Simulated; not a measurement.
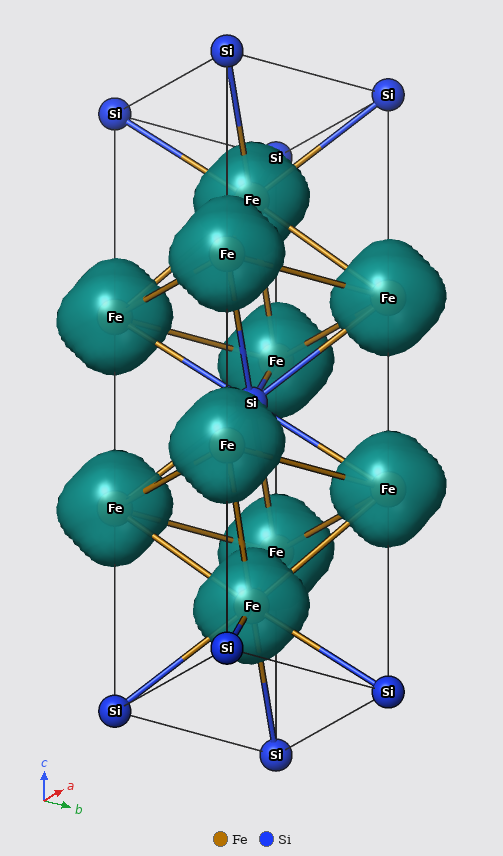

Figure 1: Fe2Si. Isosurfaces of the spin density (up minus down) at +0.15 (teal) and −0.15 e/Å³ (pink), seen at an oblique angle. Sticks mark near contacts.

Space group I4/mmm (the run itself found I4mm); a cell that goes back to a database of computed crystals (as listed there, or changed since), not necessarily the ambient phase; computed pressure about −9 GPa in this cell; spin-polarised.

Theory: Kohn-Sham DFT of a periodic cell, PBEsol, built-in PAW.

Core electrons are frozen (PAW), and the valence fields are smoothed inside the atomic spheres.

Describe the spin distribution.

The largest spin moments sit on Fe: +1.2 μB (×4) in one cell of 6 atoms, with smaller moments on other sites: Si (up to −0.05 μB): parallel moments (a ferromagnetic arrangement) in this solution. The cell of the calculation (3 atoms) carries 2.3 μB of net spin moment. Only one sign reaches the isovalue.

The PBEsol single point behind this (3 atoms in its input) took 33 s on 2 threads of AMD EPYC 7R43 (Zen 3), with a peak memory of 0.71 GiB. The host was shared, so the time is rough. The program was a development build.
